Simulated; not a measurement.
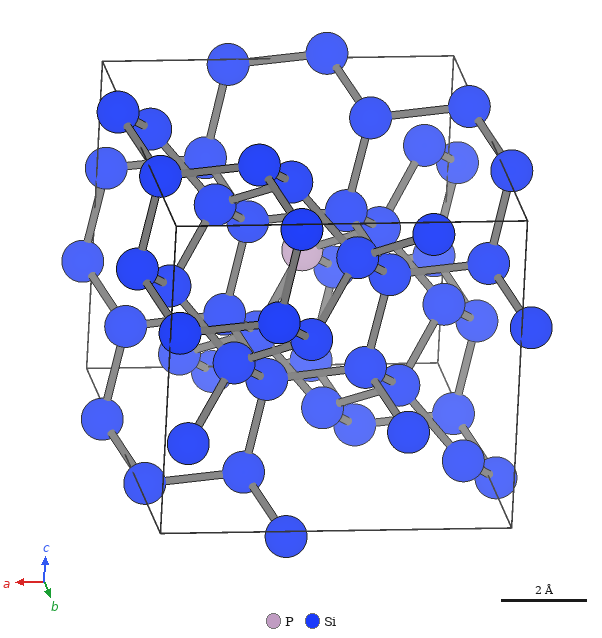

We look at a ball-and-stick model of the crystal from a general direction. The wireframe shows the simulation cell. Cell: a = 9.220 Å, b = 9.220 Å, c = 9.220 Å, α = 77.59°, β = 77.59°, γ = 77.59°.

State composition, symmetry and coordination.

- The solid is Si35P.
- It belongs to space group R3m (No. 160) and has a rhombohedral (trigonal R) lattice.
- It has 36 atoms to the cell (35 Si, 1 P).
- Around each P lie four Si in a tetrahedral arrangement at about 2.4 Å.
- Taking every contact within bonding distance, one finds Si 4.
- The bonds build a three-dimensional framework.

Its origin is a structure listed in the Materials Project, repeated into a supercell with a point defect put in. The atoms were relaxed in a fixed cell with DFT PBE, scalar-relativistic, plane waves, PAW.

Timing: the PBE relaxation behind this (36 atoms in its input) needed 41 s on 4 threads of virtual AMD Turin (Zen 5), with a peak memory of 1.7 GiB. The host was shared with other jobs. The program was a development build.
